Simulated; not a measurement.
System: GaAs, space group P6_3mc (No. 186).

Starting cell:
```xyz
4
Lattice="3.9936 0.0000 0.0000 -1.9968 3.4586 0.0000 0.0000 0.0000 6.5861" Properties=species:S:1:pos:R:3 pbc="T T T"
As    1.9968    1.1529    5.7564
As    0.0000    2.3057    2.4633
Ga    1.9968    1.1529    3.2929
Ga    0.0000    2.3057    6.5860
```

How it was computed, with an electronic-structure code: plane-wave DFT, no spin polarisation; elastic constants in Voigt order on the axes of the given cell. Level: LDA.

k mesh 6×6×3; occupations fixed; potentials built-in PAW; wave cutoff 420 eV; density cutoff 1680 eV; program settings xc grid level 1.

What does the calculation give for the Young's modulus as a function of direction in the xy, xz and yz planes?

Over all directions E runs from 94 to 142 GPa, a ratio of 1.51. E is 115 GPa along x, 115 GPa along y and 142 GPa along z, and 95 GPa along the body diagonal x + y + z. The Hill averages are K = 63 GPa and G = 44 GPa; K/G = 1.44.

Stiffness matrix C (GPa), Voigt order:
```
       xx     yy     zz    yz    xz    xy
xx  128.1   38.2   21.7   0.0   0.0   0.0
yy   38.2  128.1   21.7   0.0   0.0   0.0
zz   21.7   21.7  148.0   0.0   0.0   0.0
yz    0.0    0.0    0.0  35.4   0.0   0.0
xz    0.0    0.0    0.0   0.0  35.4   0.0
xy    0.0    0.0    0.0   0.0   0.0  45.0
```

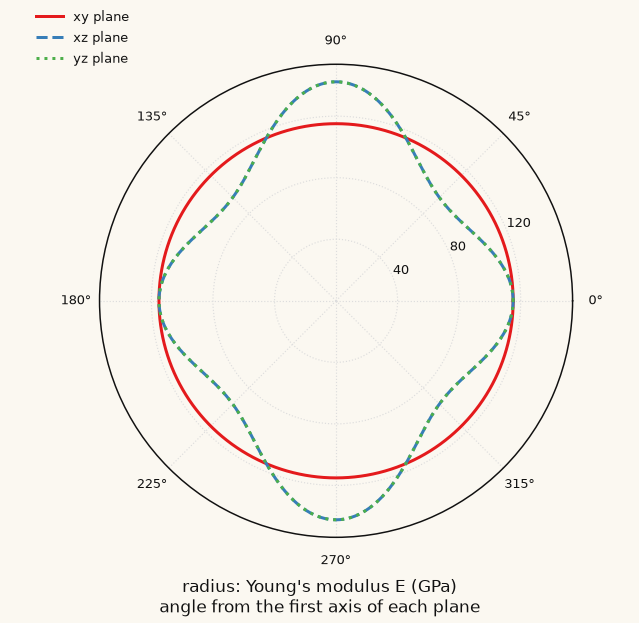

Time and hardware: the LDA elastic-constant run behind this (4 atoms in its input) needed 2 min (wall time) on 2 threads of Intel Xeon at 2.5 GHz (Skylake/Cascade Lake), with a peak memory of 0.43 GiB. Command: `dft run input.yaml --threads 2 --pin off --max-ram 5632MiB --backend cpu --events-out ev --progress --plain --runs-dir out`. The host was shared, so the time is rough. The program was a development build.
